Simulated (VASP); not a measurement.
## Optical-spectrum calculation, with input and output: MoSi₂ (part 4 of 4)

Continued. System: MoSi₂ (I4/mmm, 3 atoms in the cell). Method: Kohn-Sham DFT of a periodic cell, BLYP with D3, VASP PAW PBE potentials, recommended, release 54, no spin polarisation (VASP 6.6.1); cutoff 800 eV, 12×12×12 k-mesh, fermi-dirac of 0.1 eV. The structure derives from an entry of the Crystallography Open Database.

Geometry of the input (Å; fractional positions):
```
-1.6000  1.6000  3.9305
1.6000  -1.6000  3.9305
1.6000  1.6000  -3.9305
Mo 0.0000  0.0000  0.0000
Si 0.6670  0.6670  0.0000
Si 0.3330  0.3330  0.0000
```

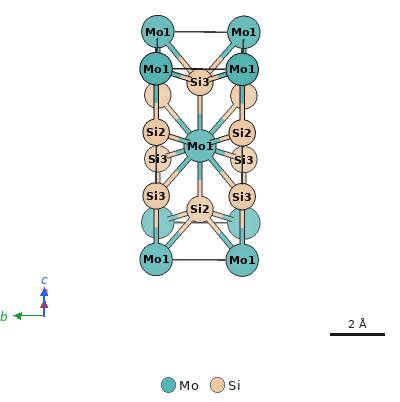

Figure 1. The structure (ball-and-stick view of the cell 2 times as large as that of the calculation, set on its symmetry axes, seen at an oblique angle; atoms are numbered from 1 in the order of the input).

## Summary

| quantity | value |
| --- | --- |
| outcome | converged |
| space group (tolerance 0.01 Å) | I4/mmm (139) |
| electrons treated | 22 |
| free energy | −21.3080 eV |
| dispersion energy | −2.0685 eV |
| Fermi energy of the self-consistent step | 12.734 eV |
| gap on the k-point mesh | none (metallic) |
| pressure | 1.82 GPa |
| largest force (length of the vector) | 0.275 eV/Å |
| hardware | 1 thread of Intel Xeon (Sapphire Rapids), 288 GiB of memory available, shared host |

## Remarks

Settings noted for this run: ENCUT set to 800.
